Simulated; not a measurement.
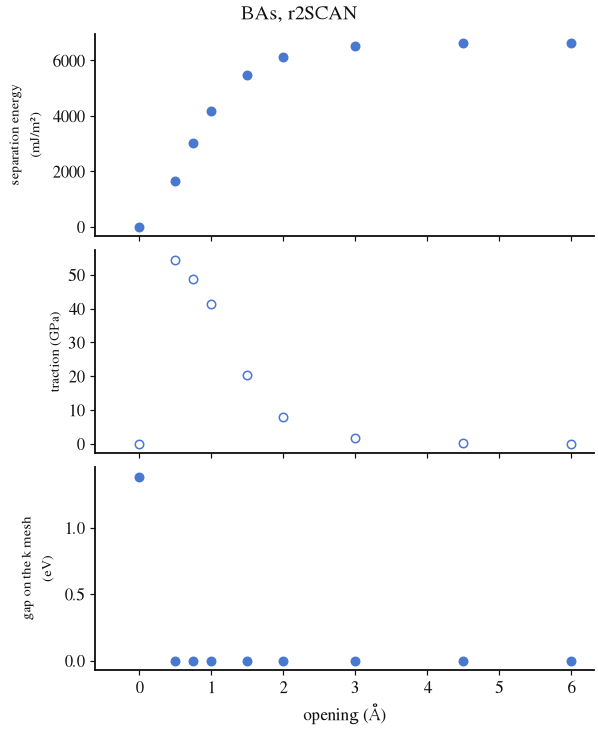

The plot gives the computed separation energy, traction and gap on the k mesh against opening for BAs, space group F-43m (No. 216).

Starting cell:
```xyz
8
Lattice="-2.3919 -2.3919 0.0000 2.3919 -2.3919 0.0000 0.0000 0.0000 9.5677" Properties=species:S:1:pos:R:3 pbc="T T T"
B     0.0000   -2.3919    1.7939
B     0.0000    0.0000    4.1859
B     0.0000   -2.3919    6.5778
B     0.0000    0.0000    8.9697
As   -1.1960   -1.1960    2.9899
As    1.1960   -1.1960    5.3818
As   -1.1960   -1.1960    7.7737
As    1.1960   -1.1960    0.5980
```

Calculation: rigid opening of a crystal across a plane by lengthening cell vector c along the normal, one cut a cell, unrelaxed, by plane-wave density functional theory with PAW datasets, free energies less that of the undisturbed cell; scalar-relativistic. Level: r2SCAN, no spin polarisation.

- wave cutoff: 500 eV
- k mesh: 8×8×3
- occupations: Gaussian
- smearing width: 0.05 eV
- k shift: (0, 0, 0) (mesh steps)
- start: relaxed
- height of the cut: 0 (fraction of cell vector c)

The points at opening −0.30 Å and 0.25 Å are left out of the plot. What values does the calculation give there?

```json
{"opening (Å)": "-0.30", "separation energy (mJ/m²)": "894.7", "traction (GPa)": "-62", "gap on the k mesh (eV)": "0.442"}
{"opening (Å)": "0.25", "separation energy (mJ/m²)": "488.6", "traction (GPa)": "36", "gap on the k mesh (eV)": "0.847"}
```

Limits of the calculation: gap closes along the scan on a mesh chosen for the insulator; odd k mesh can miss points on the zone edge.

Timing: 11 of the runs behind this (r2SCAN single point; inputs of 8 atoms) took 18 to 40 s of wall time each (median 35 s), on 2 threads of Arm Neoverse V2. Launch command: `dft run input.yaml --threads 2 --pin off --max-ram 5120MiB --backend cpu --events-out ev --progress --plain --runs-dir out`. The hosts were shared, so the times are rough. The program was a development build.
